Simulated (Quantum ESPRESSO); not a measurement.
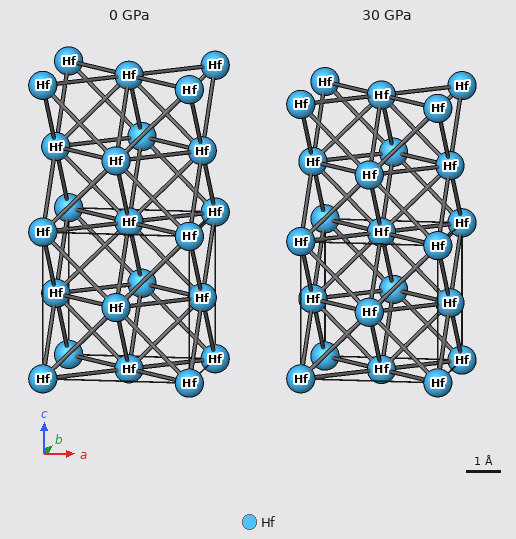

Crystalline Hf (set up in Fm-3m), relaxed (cell and atoms) at several target pressures. The picture shows the first and the last member. The picture is a ball-and-stick view of the conventional cell (4 times the calculation's cell), repeated 1 × 1 × 2 with one cell outlined, seen slightly off an axis. Lengths and directions refer to the drawn axes.

Computed with Quantum ESPRESSO 7.5: PBE, SSSP 1.3 efficiency PBE. (plane-wave cutoff 938.8 eV; k-point mesh 10 × 10 × 10; occupations fermi-dirac; smearing width 0.05 eV; no spin polarisation)

| pressure (GPa) | volume (Å³/atom) | a (Å) |
| --- | --- | --- |
| 0 | 22.523 | 4.483 |
| 2 | 22.105 | 4.455 |
| 5 | 21.545 | 4.417 |
| 10 | ? | ? |
| 20 | 19.451 | 4.269 |
| 30 | 18.415 | 4.192 |

Question: One row is withheld. What does the calculation give there?

Answer: Murnaghan's form V = V₀(1 + B′P/B₀)^(−1/B′), with V₀ = 22.523 Å³ from the row at zero pressure, fits the other rows with B₀ = 106 GPa and B′ = 3.26 (largest miss 0.016 Å³). At 10 GPa it gives 22.523 × (1 + 3.26 × 10/106)^(−1/3.26) = 20.745 Å³ per atom. The calculation gives 20.742 Å³/atom (a = 4.362 Å). The estimate is 0.003 Å³/atom too high. From the first member to the last: Hf–Hf 3.170 → 2.964 Å.

The whole series:

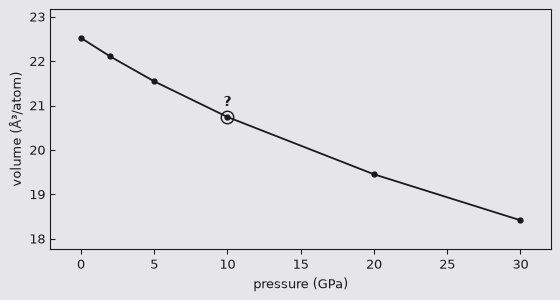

Time and hardware: 6 timed runs behind this (PBE cell relaxation) took 33 to 42 s of wall time each (median 35 s), on one thread of Arm Neoverse V1. Launch command: `OMP_NUM_THREADS=1 pw.x -in pw.in > pw.out`. The hosts were shared with other jobs, which can slow a run.
